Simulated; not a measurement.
A Fermi-surface calculation for ThAs2 (space group P4/nmm, No. 129).

Input file:

```yaml
crystal:
  lattice:
    - [4.086, 0.0, 0.0]
    - [0.0, 4.086, 0.0]
    - [0.0, 0.0, 8.575]
  atoms:
    - { symbol: Th, position: [0.5, 0.0, 0.28] }
    - { symbol: Th, position: [0.0, 0.5, 0.72] }
    - { symbol: As, position: [0.0, 0.0, 0.0] }
    - { symbol: As, position: [0.5, 0.5, 0.0] }
    - { symbol: As, position: [0.5, 0.0, 0.64] }
    - { symbol: As, position: [0.0, 0.5, 0.36] }
basis:
  ecutwfc: 420
kpoints:
  mp_grid: { grid: [10, 10, 6] }
hamiltonian:
  xc: lda
  pseudopotentials: { kind: paw_fr }
scf:
  occupations: { method: gaussian, width: 0.05 }
output:
  forces: true
  eigenvalues: true
  eigenstates:
    nscf_kmesh: { grid: [20, 20, 10] }
    top_band: c12
    de_dk: true
    localisation: true
  stress: true
checkpoint:
  write: ck
  compress: false
  write_wavefunctions: false
  write_every: 100000
magnetization:
  noncollinear: true
  spin_orbit: true
```

Run with:

```sh
dft run input.yaml --threads 2 --pin off --max-ram 5120MiB --backend cpu --events-out ev --progress --plain --runs-dir out
```

Computed with DFT LDA, spin-orbit coupling, plane waves, PAW; levels and slopes on a dense k mesh at the converged density. Non-magnetic. With an inversion centre and no moment every band is doubly degenerate; a pair is shown and named once. Mesh 20×20×10, interpolated with the band slopes. Cell and positions as given, without relaxation (residual pressure −4 GPa).

Three doubly degenerate bands cross the Fermi level; this is a three-dimensional metal. One further band (pair 81/82) only grazes it, and is left out of the picture of the sheets. The density of states at the Fermi level is 2.1 states/eV per primitive cell. The intraband plasma frequencies along the cartesian axes x, y and z of the cell as given are 4.6, 4.6 and 2.8 eV.

Band pair 83/84: one electron pocket centred at Γ (0.48 % of the zone), four hole pockets on the M–Γ line (each 0.31 % of the zone) and one open hole tube parallel to Γ–Z; mean Fermi speed 6.4 × 10⁵ m/s.
Band pair 85/86: an open electron network that joins neighbouring zones in all directions (15 % of the zone); weight As (76 %) and Th (24 %).
Band pair 87/88: two electron pockets centred at X (each 0.46 % of the zone); mean Fermi speed 8.8 × 10⁵ m/s; weight As (80 %) and Th (20 %).
A pocket cut by a face of the zone is counted once with the part on the opposite face.
Weights are shares of the states' density in the atoms' Voronoi cells.

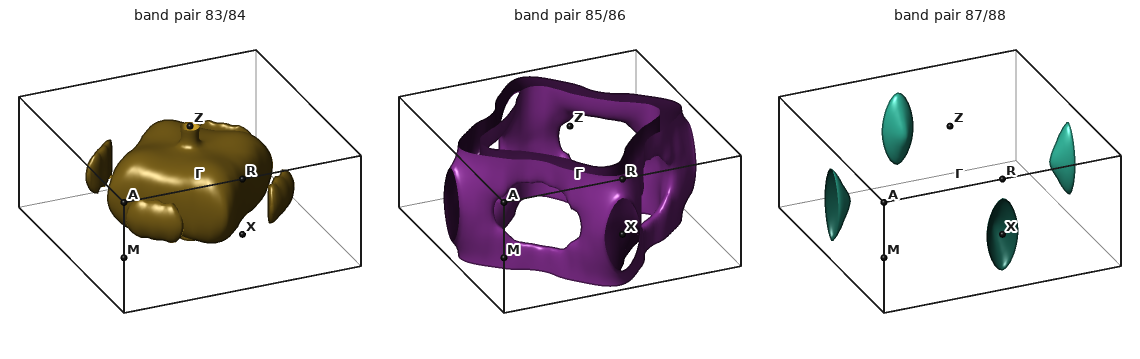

Each panel holds one band. The brighter face of a sheet looks towards empty states.

A band edge lies within 0.03 eV of the Fermi level, so pockets and density of states there aren't settled. Necks and pockets thinner than about two mesh steps aren't resolved, so separate pockets may in truth be joined.

Cost: 46 min on 2 threads of Arm Neoverse N1, with other jobs on the host, peak memory 4.3 GiB.
